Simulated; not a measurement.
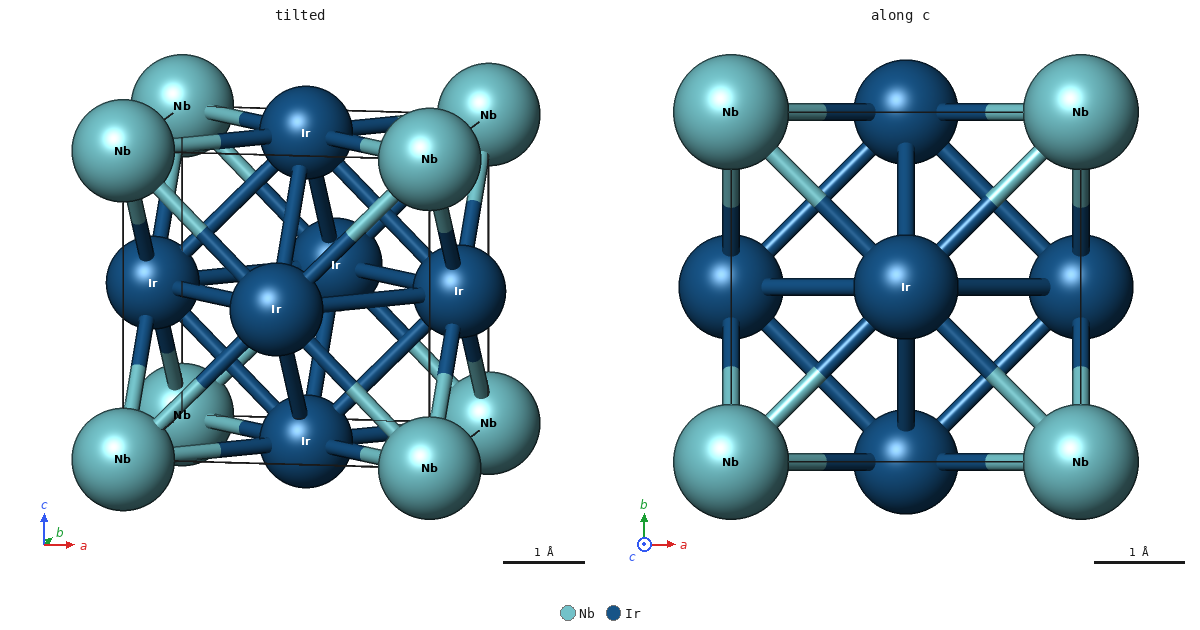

Drawn in the ball-and-stick manner and seen slightly off an axis and along the c axis. The wireframe shows the conventional unit cell.

### Determine the stoichiometry.

NbIr$_{3}$. The cell holds 1 Nb, 3 Ir, counting shared atoms by their share.

### What are the crystal system and the lattice centring?

Primitive cubic.

### Identify the space group.

Pm-3m (No. 221), with Nb on 1a and Ir on 3c.

### What is the name of this structure type?

Cu₃Au (L1₂) type.

### Is the bonded network molecular, chain-like, layered or three-dimensional?

The bonds build a three-dimensional framework.

The starting point was a structure as deposited in the Crystallography Open Database. Earlier steps of the study may have refined or changed the cell and positions. It went into a calculation with the program.

At this level of theory the cell isn't at rest (compressed, at 8 GPa), so its distances can differ from those at equilibrium, the more so the softer the solid.

Run time: a run of the PBE single point behind this (4 atoms in its input) needed 5.4 s on one thread of Intel Xeon at 2.5 GHz (Skylake/Cascade Lake), with a peak memory of 0.36 GiB. The host was shared, and the program was a development build.
